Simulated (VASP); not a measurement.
This input was run:

INCAR:
```
SYSTEM = HfO2
ALGO = Fast
EDIFF = 1E-6
ENCUT = 500
GGA = PE
ISIF = 2
ISMEAR = -1
LASPH = .TRUE.
LCHARG = .FALSE.
LMAXMIX = 4
LREAL = .FALSE.
LWAVE = .FALSE.
NBANDS = 25
NELM = 60
PREC = Accurate
SIGMA = 0.05
```

KPOINTS:
```
k-points
0
G
  6 6 8
  0 0 0
```

POSCAR:
```
HfO2
1.0
    4.8135329900      0.0000000000      0.0000000000
    0.0000000000      4.8135329900      0.0000000000
    0.0000000000      0.0000000000      3.2054154100
Hf O
2 4
Direct
    0.5000000000      0.5000000000      0.5000000000
    0.0000000000      0.0000000000      0.0000000000
    0.8050448800      0.1949551200      0.5000000000
    0.6949551200      0.6949551200      0.0000000000
    0.3050448800      0.3050448800      0.0000000000
    0.1949551200      0.8050448800      0.5000000000
```

KPOINTS_OPT:
```
path GXMGZRAZ,XR,MA
20
line-mode
reciprocal
 0.0000000000  0.0000000000  0.0000000000  G
 0.0000000000  0.5000000000  0.0000000000  X

 0.0000000000  0.5000000000  0.0000000000  X
 0.5000000000  0.5000000000  0.0000000000  M

 0.5000000000  0.5000000000  0.0000000000  M
 0.0000000000  0.0000000000  0.0000000000  G

 0.0000000000  0.0000000000  0.0000000000  G
 0.0000000000  0.0000000000  0.5000000000  Z

 0.0000000000  0.0000000000  0.5000000000  Z
 0.0000000000  0.5000000000  0.5000000000  R

 0.0000000000  0.5000000000  0.5000000000  R
 0.5000000000  0.5000000000  0.5000000000  A

 0.5000000000  0.5000000000  0.5000000000  A
 0.0000000000  0.0000000000  0.5000000000  Z

 0.0000000000  0.5000000000  0.0000000000  X
 0.0000000000  0.5000000000  0.5000000000  R

 0.5000000000  0.5000000000  0.0000000000  M
 0.5000000000  0.5000000000  0.5000000000  A
```

System: rutile-type HfO2, space group P4_2/mnm (No. 136), 6 atoms in the cell.

Level of theory: PBE, VASP PAW PBE potentials, release 64 (Hf, O), no spin polarisation, no spin-orbit coupling, 6×6×8 k mesh, 500 eV cutoff; code VASP 6.6.1.

Predict the main features of the band structure. The path is Γ–X–M–Γ–Z–R–A–Z|X–R|M–A.

A wide-gap semiconductor or insulator. The gap along this path is 3.94 eV and direct: both edges lie at Γ. The top valence level at Γ is a single band, not degenerate (spin aside). The top valence band spans 1.3 eV and the lowest conduction band 1.6 eV. The direct gaps are 5.09 eV at R, 5.61 eV at A and 3.94 eV at Γ.

Spin-orbit coupling is left out, which matters for Hf. LDA, GGA and most meta-GGA functionals understate gaps. The cell is at 6 GPa in this functional. The usual form of HfO2 is monoclinic.

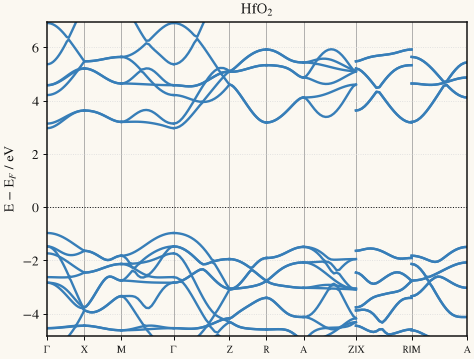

Band structure. Energies are counted from the Fermi level.

Timing: the PBE band structure behind this (6 atoms in its input) needed 8.6 min of wall time on one MPI rank of AMD EPYC 7R43 (Zen 3). The command was `mpirun -np 1 vasp_std > vasp.out`. The host was shared, so the time is rough.
